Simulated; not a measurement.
System: ZrO₂, space group Fm-3m (No. 225).

Structure:
```yaml
crystal:
  lattice:
    - [0.00000, 2.54507, 2.54507]
    - [2.54507, 0.00000, 2.54507]
    - [2.54507, 2.54507, 0.00000]
  atoms:
    - { symbol: Zr, position: [0.00000, 0.00000, 0.00000] }
    - { symbol: O, position: [0.75000, 0.75000, 0.75000] }
    - { symbol: O, position: [0.25000, 0.25000, 0.25000] }
```

How it was computed, with an electronic-structure code: plane-wave DFT, no spin polarisation; energies at scaled volumes of the given cell, shape and fractions fixed, counted from the fit's minimum, third-order Birch-Murnaghan fit. Level: PBEsol.

k mesh 9×9×9; occupations Fermi–Dirac; smearing width 0.05 eV; potentials built-in PAW; wave cutoff 420 eV; density cutoff 1680 eV.

Predict the energy and pressure against volume. The volume takes the values 10.33, 10.55, 10.77, 10.99, 11.21, 11.43, 11.65 Å³/atom.

A third-order Birch–Murnaghan fit gives V0 = 10.82 Å³/atom, B0 = 256 GPa and B′ = 4.4. The energy is 19.31 meV/atom at volume 10.33 Å³/atom and 44.24 meV/atom at 11.65 Å³/atom; the lowest computed point is at volume 10.77 Å³/atom (0.22 meV/atom). The pressure falls from 13.06 GPa at volume 10.33 Å³/atom to −16.07 GPa at 11.65 Å³/atom, and changes sign near 10.82 Å³/atom.

```csv
volume (Å³/atom),energy (meV/atom),pressure (GPa)
10.33,19.31,13.06
10.55,5.65,6.83
10.77,0.22,1.23
10.99,2.03,-3.80
11.21,10.42,-8.33
11.43,24.71,-12.40
11.65,44.24,-16.07
```

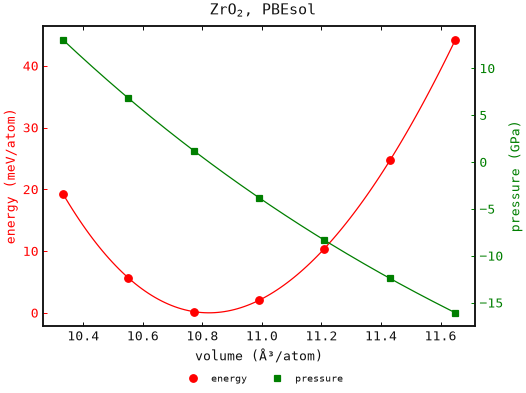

Run time: the PBEsol equation of state behind this (3 atoms in its input) took 7.9 s (wall time) on 2 threads of AMD EPYC 7R43 (Zen 3). The host was shared with other jobs. The program was a development build.
